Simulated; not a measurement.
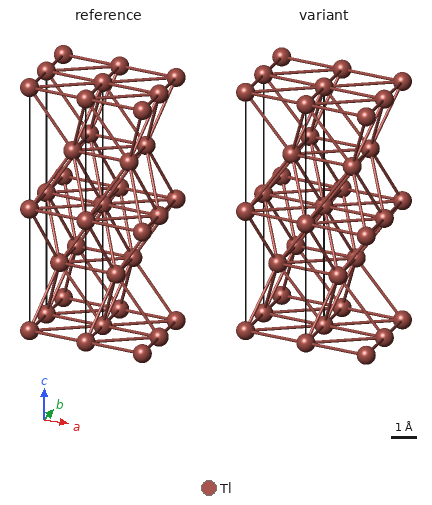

Left: a symmetric starting cell of Tl (made from another compound by putting Tl in place of Al). Right: the same structure after one change, at the same scale. A ball-and-stick model of the cell of the calculation, repeated 2 × 2 × 1 with one cell outlined, seen slightly off an axis.

Theory: DFT PBE, scalar-relativistic, plane waves, PAW. (plane-wave cutoff 420 eV; k-point mesh 15 × 15 × 4; occupations gaussian; smearing width 0.1 eV; no spin polarisation)

Which change leads from the left to the right?

The cell is strained by −1.9 % along c and +7.1 % across it (volume +12.4 %), the atoms keeping their fractional coordinates. No relaxation follows. The starting cell wasn't computed here and needn't be at equilibrium, so the pressure needn't be due to the change alone.

And its effect?

The pressure is 11.2 GPa (not all of it need come from the change, since the unchanged cell can be under pressure at this level too). The principal stresses (compression positive) are 13.1 GPa along c and 10.3 GPa across it. All forces vanish by symmetry. Among the bonded contacts that change: Tl–Tl 3.158 → 3.190 to 3.387 Å. The space group stays P6_3/mmc (No. 194).

The PBE single point behind this (4 atoms in its input) took 8.7 s (wall time) on one thread (processor not recorded). The program was a development build.
